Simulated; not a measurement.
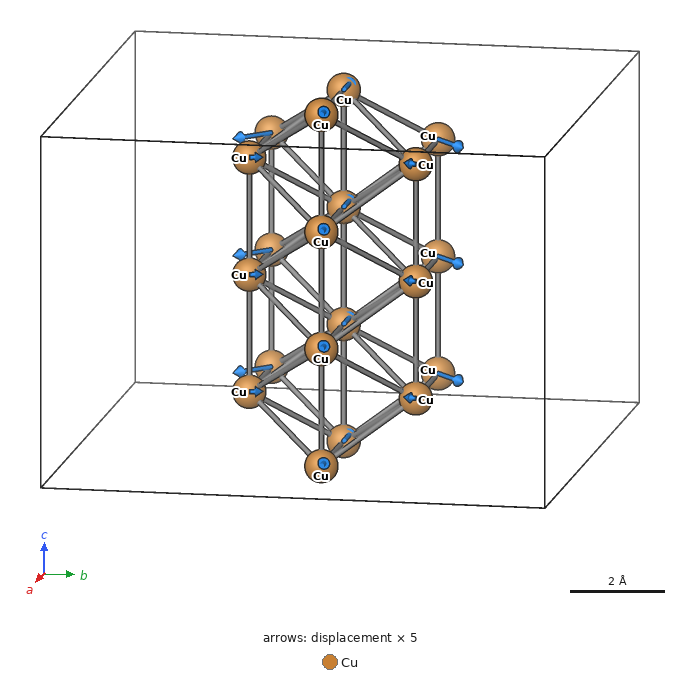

A relaxation of a wire of composition Cu. The starting structure is drawn; blue arrows show the displacements (the part carried along by the change of the cell is left out), magnified 5 times.

Style: ball-and-stick. Shown: the 3 repeat of the cell, with the vacuum cut short, slightly off an axis.

Case: wire along [1 1 0], 6 atoms a period.

Theory: DFT PBE, scalar-relativistic, plane waves, PAW. Set-up: plane-wave cutoff 420 eV; k-point mesh 1 × 1 × 21; occupations gaussian; smearing width 0.05 eV; no spin polarisation; cell relaxed at fixed a, b, alpha, beta, gamma; force threshold 0.02 eV/Å; at most 45 steps.

Q: What did the optimiser do to the structure, and how much energy did it gain?

A: The energy falls by 0.309 eV per cell of the calculation in 5 accepted moves (6 points after the start). The largest force component goes from 0.56 to 0.01 eV/Å. The SCF was repeated once at an unchanged geometry on a basis and grid sized afresh for the cell, which shifted the energy by 3.8 meV per cell of the calculation at most. The largest moves relative to the structure's centre, 0.21 Å, are those of Cu atoms. Along the periodic axis the drawn cell goes c 7.700 → 7.326 Å (−4.9 %). Among the contacts that change: Cu–Cu 2.567 → 2.394 Å, Cu–Cu 2.567 → 2.442 Å, Cu–Cu 2.567 → 2.641 Å, Cu–Cu 2.567 → 2.493 Å. Among the angles between lasting bonds that change: Cu–Cu–Cu 60.0° → 63.6°.

Limits of the set-up: the k-point mesh may be coarse for a cell with partly filled bands.

Timing: the PBE cell relaxation behind this (6 atoms in its input) needed 2 min of wall time on 4 threads of Arm Neoverse V2, with a peak memory of 1 GiB. The command was `dft run input.yaml --threads 4 --pin off --max-ram 11264MiB --backend cpu --events-out ev --progress --plain --runs-dir out`. The host was shared, so the time is rough. The program was a development build.
